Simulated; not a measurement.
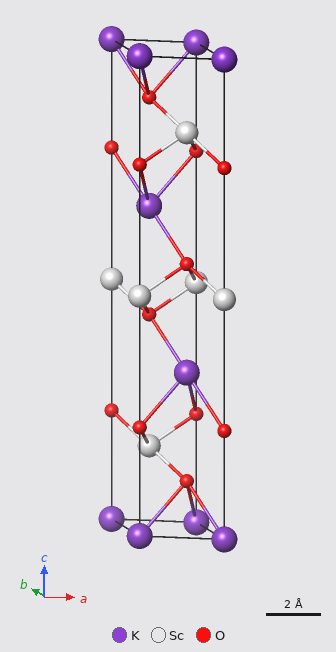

This is a symmetric starting cell of KScO₂. A ball-and-stick model of the conventional cell (3 times the calculation's cell), seen slightly off an axis. Lengths and directions refer to the drawn axes.

The calculation used DFT PBEsol, scalar-relativistic, plane waves, PAW. (plane-wave cutoff 420 eV; k-point mesh 9 × 9 × 9; occupations gaussian; smearing width 0.02 eV; no spin polarisation)

Now this is done to it. The cell is strained by −0.4 % along c and −3.4 % across it (volume −7.2 %) and the O atoms are displaced by 0.14 Å relative to the cell: O3 0.14 Å along −c. No relaxation follows. The starting cell wasn't computed here and needn't be at equilibrium, so pressure and forces aren't due to the change alone.

Input
```yaml
crystal:
  lattice:
    - [1.5552721895, 0.8979368172, 6.0811822503]
    - [-1.5552721895, 0.8979368172, 6.0811822503]
    - [0.0, -1.7958736346, 6.0811822503]
  atoms:
    - { symbol: K, position: [0.0, 0.0, 0.0] }
    - { symbol: Sc, position: [0.5, 0.5, 0.5] }
    - { symbol: O, position: [0.7661116516, 0.7661116516, 0.7661116516] }
    - { symbol: O, position: [0.2338883484, 0.2338883484, 0.2338883484] }
basis:
  ecutwfc: 420
kpoints:
  mp_grid: { grid: [9, 9, 9] }
hamiltonian:
  xc: pbesol
scf:
  occupations: { method: gaussian, width: 0.02 }
output:
  forces: true
  stress: true
  eigenvalues: true
```

Command:
```bash
dft run input.yaml --threads 1 --pin off --max-ram 1331MiB --backend cpu --events-out ev --progress --plain --runs-dir out
```

### Predict the response.

Some distances before and after: K–O 2.705 → 2.553 Å, O–Sc 2.156 → 2.175 Å. The space group stays R-3m (No. 166). The pressure is 2.2 GPa (not all of it need come from the change, since the unchanged cell can be under pressure at this level too). The principal stresses (compression positive) are −4.8 GPa along c and 5.7 GPa across it. The largest forces, 2.1 eV/Å, act on O3 and O4; on O3 it points along +c. The forces point straight back along the displacements (cosine −1.00).

The changed structure in the same view:

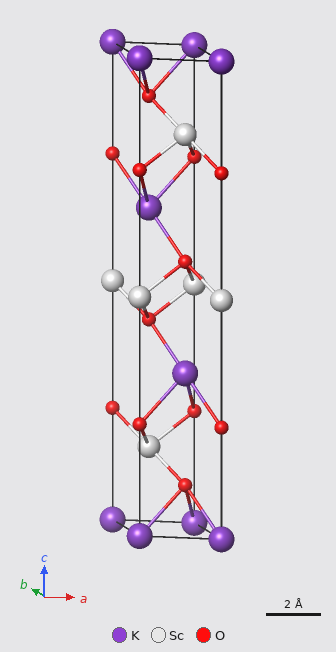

The PBEsol single point behind this (4 atoms in its input) took 12 s of wall time on one thread (processor not recorded). The program was a development build.
